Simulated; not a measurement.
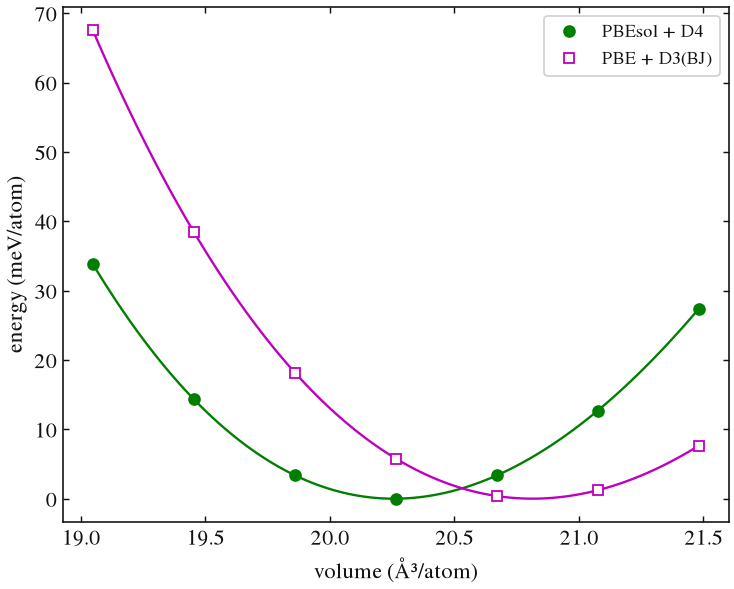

**Figure.** Energy against volume, with one curve for each functional, for PtSe₂ (space group P-3m1).

The fitted equilibrium volumes, smallest first, are PBEsol + D4 20.258, PBE + D3(BJ) 20.814 Å³/atom. The fitted bulk moduli, smallest first, are PBE + D3(BJ) 121.6, PBEsol + D4 133.2 GPa.

How it was computed, with an electronic-structure code: plane-wave DFT, no spin polarisation; energies at scaled volumes of the given cell, shape and fractions fixed, counted from the fit's minimum, third-order Birch-Murnaghan fit. All runs: no spin polarisation.

| setting | value |
| --- | --- |
| k mesh | 8×8×5 |
| occupations | Fermi–Dirac |
| smearing width | 0.05 eV |
| potentials | built-in PAW |
| wave cutoff | 420 eV |
| density cutoff | 1680 eV |

Keep in mind: spin-orbit coupling left out, heavy elements; shape and atomic fractions are frozen while scaling, which makes layered, chain and framework solids too stiff.

Time and hardware: 16 timed runs behind this (inputs of 3 atoms) took 1.5 to 13 s of wall time each (median 1.8 s), on 2 threads of Arm Neoverse V2. The hosts were shared, and the program was a development build.
